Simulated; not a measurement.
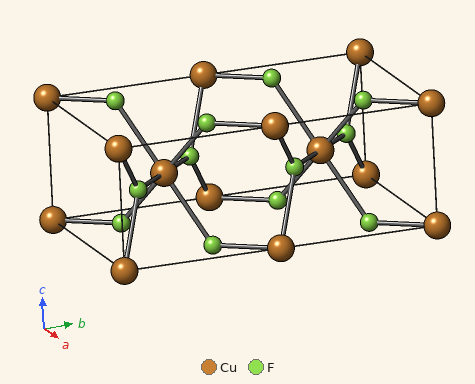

Drawn in the ball-and-stick manner and seen slightly off an axis. The parallelepiped is the simulation cell.

```
CELL_PARAMETERS angstrom
4.61902 0.00000 0.00000
0.00000 9.13741 0.00000
-0.38806 0.00000 3.31838
ATOMIC_POSITIONS crystal
Cu 0.00000 0.00000 0.00000
Cu 0.00000 0.50000 0.00000
Cu 0.50000 0.25000 0.50000
Cu 0.50000 0.75000 0.50000
F 0.30000 0.15000 0.04400
F 0.30000 0.65000 0.04400
F 0.20000 0.40000 0.45600
F 0.20000 0.90000 0.45600
F 0.70000 0.35000 0.95600
F 0.70000 0.85000 0.95600
F 0.80000 0.10000 0.54400
F 0.80000 0.60000 0.54400
```

Setup: DFT, PAW plane waves, r2SCAN; wavefunction cutoff 500 eV, the zone sampled with 4×2×5 points, Fermi-Dirac smearing of 0.1 eV, collinear spins.

### How large are the site moments, and how do they order?

In the lowest state found: antiferromagnetic (within this cell). Site moments: 2 Cu +0.7 μB and 2 Cu −0.7 μB. The net spin moment of the whole cell is 0.0 μB.

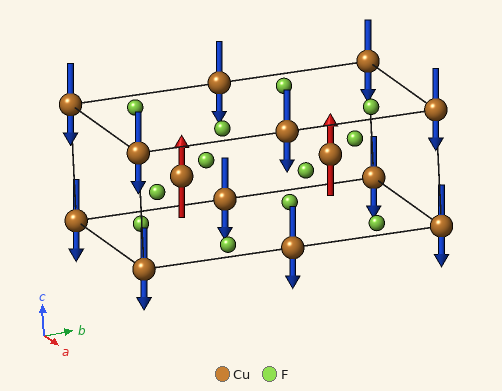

Arrows are the site magnetic moments above 0.25 μB (those induced on non-metal atoms are left out); longer means larger, and red and blue are up and down (without spin-orbit coupling the axis itself is arbitrary).

Shown is a structure as deposited in the Crystallography Open Database, scaled to 101.9 % of the listed volume, as it stood before any relaxation. The program was used for an electronic-structure calculation on it.

Timing: the run behind this (12 atoms in its input) took 1.7 min of wall time on 2 threads (processor not recorded). The program was a development build.
